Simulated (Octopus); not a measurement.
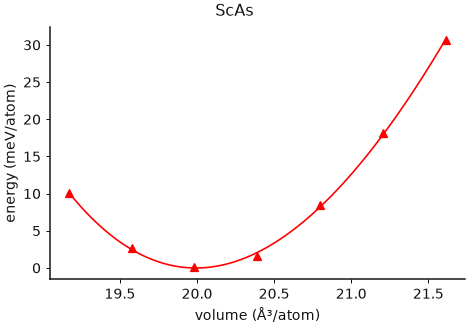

Calculation (Octopus 16.4): DFT on a real-space grid with pseudopotentials, no spin polarisation; energies at scaled volumes of the given cell, shape and fractions fixed, counted from the fit's minimum, third-order Birch-Murnaghan fit. Level: PBEsol.

```csv
setting,value
k mesh,8×8×8
occupations,Fermi–Dirac
smearing width,0.05 eV
potentials,pseudodojo_pbesol
program settings,"grid points 30,30,30"
```

Cell as given: a = 3.864 Å, b = 3.864 Å, c = 3.864 Å, α = 60.00°, β = 60.00°, γ = 60.00°; 2 atoms.

Energy against volume for ScAs, space group Fm-3m (No. 225).

A third-order Birch–Murnaghan fit gives V0 = 19.99 Å³/atom, B0 = 87.9 GPa and B′ = 5.0. The energy is 10.08 meV/atom at volume 19.17 Å³/atom and 30.72 meV/atom at 21.61 Å³/atom; the lowest computed point is at volume 19.98 Å³/atom (0.19 meV/atom), in a single well.

Run times: 8 timed runs behind this (PBEsol equation of state; inputs of 2 atoms) took 6 to 45 min of wall time each (median 6.4 min), on one thread of Arm Neoverse V1. The hosts were shared with other jobs.
